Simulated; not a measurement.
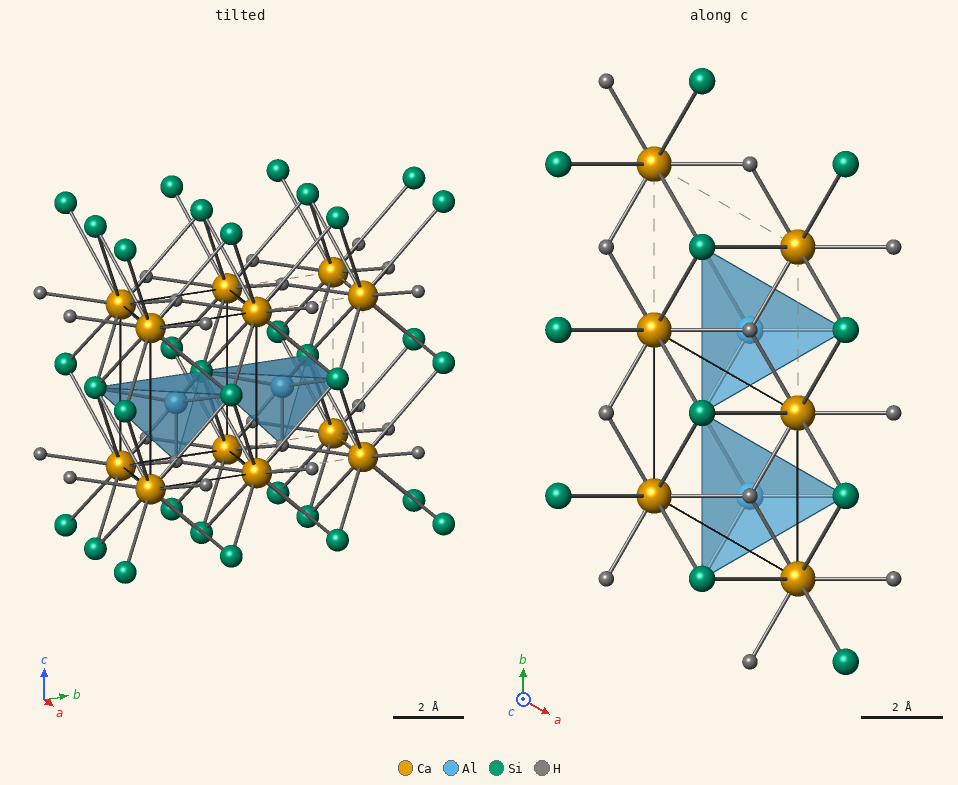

Polyhedral representation of a periodic structure, projected slightly off an axis and along the c axis. The solid box is one simulation cell, and 1×2×1 cells are shown. Some neighbours outside the box are added.

This input was run:
```yaml
crystal:
  lattice:
    - [4.1278463541, 0.0, 0.0]
    - [-2.063923177, 3.5748198056, 0.0]
    - [0.0, 0.0, 4.7241713991]
  atoms:
    - { symbol: Ca, position: [0.0, 0.0, 0.9979356759] }
    - { symbol: Al, position: [0.6666666667, 0.3333333333, 0.4556833954] }
    - { symbol: Si, position: [0.3333333333, 0.6666666667, 0.56420941] }
    - { symbol: H, position: [0.6666666667, 0.3333333333, 0.0888715187] }
kpoints:
  mp_grid: { grid: [6, 6, 4] }
hamiltonian:
  xc: pbe
scf:
  occupations: { method: fixed }
dielectric: {}
```
Run as:
```sh
dft run input.yaml --threads 2 --pin off --max-ram 2211MiB --backend cpu --events-out ev --progress --plain --runs-dir out
```

Method used: DFT, PBE, plane waves, PAW. It ran with plane waves to 420 eV, k-mesh 6×6×4, no spin polarisation.

Question: Predict the gap.

Answer: A semiconductor at this level, with a gap of 0.40 eV, indirect; the smallest direct gap is 1.24 eV.

Question: What is the optical dielectric constant?

Answer: ε∞ averages 14.1.

Starting structure: a structure listed in the Materials Project. Earlier steps of the study may have refined or changed the cell and positions. It was the input of a calculation with the program.

Timing: the run behind this (4 atoms in its input) took 74 s on 2 threads of Arm Neoverse N1, with a peak memory of 0.84 GiB. The host was shared, so the time is rough. The program was a development build.
